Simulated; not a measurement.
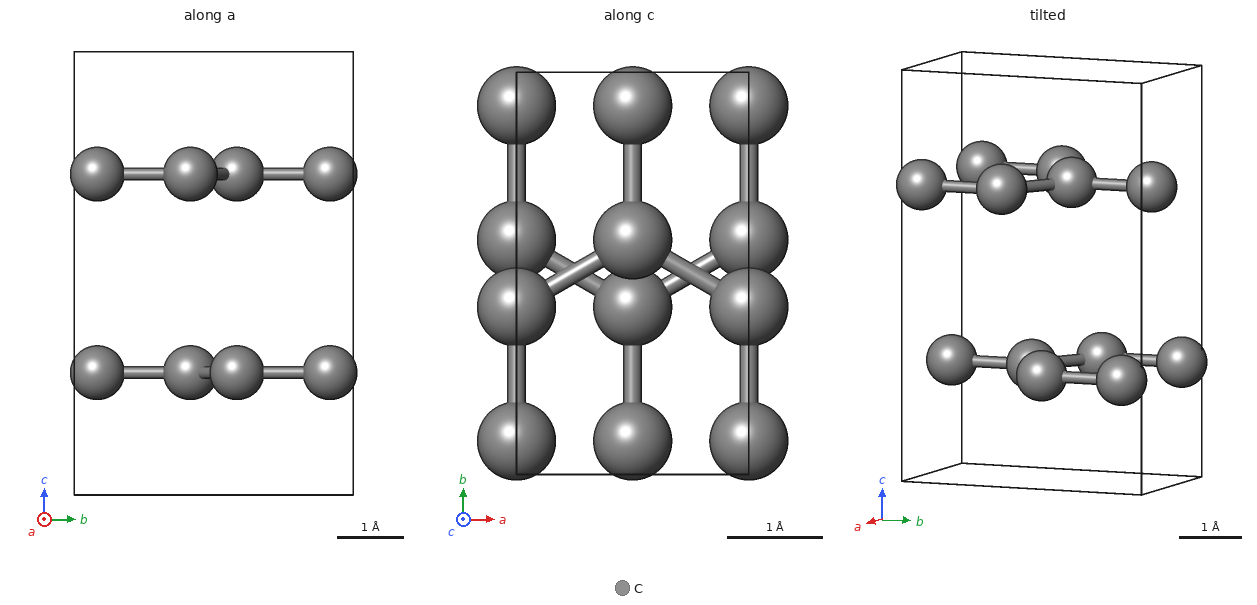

Ball-and-stick representation of a periodic structure, projected along the a axis, along the c axis and slightly off an axis. The lines enclose the conventional unit cell; boundary atoms appear with their images. Cell: a = 2.446 Å, b = 4.233 Å, c = 6.719 Å, α = 90.00°, β = 90.00°, γ = 90.00°.

Summary of the structure:

The element is carbon. It is base-centred orthorhombic, space group Cmme (No. 67). The cell holds eight atoms. Each C atom is coordinated by three C in a trigonal planar arrangement at about 1.4 Å. The contacts within bonding distance build C layers parallel to (001).

The cell started as a structure as deposited in the Crystallography Open Database. The cell was then strained or its atoms displaced on purpose. It was run through an electronic-structure code as a DFT input.

Cost: the LDA single point behind this (4 atoms in its input) took 5.1 s of wall time on 2 threads of Intel Xeon at 2.7 GHz, with a peak memory of 0.39 GiB. The host was shared, so the time is rough. The program was a development build.
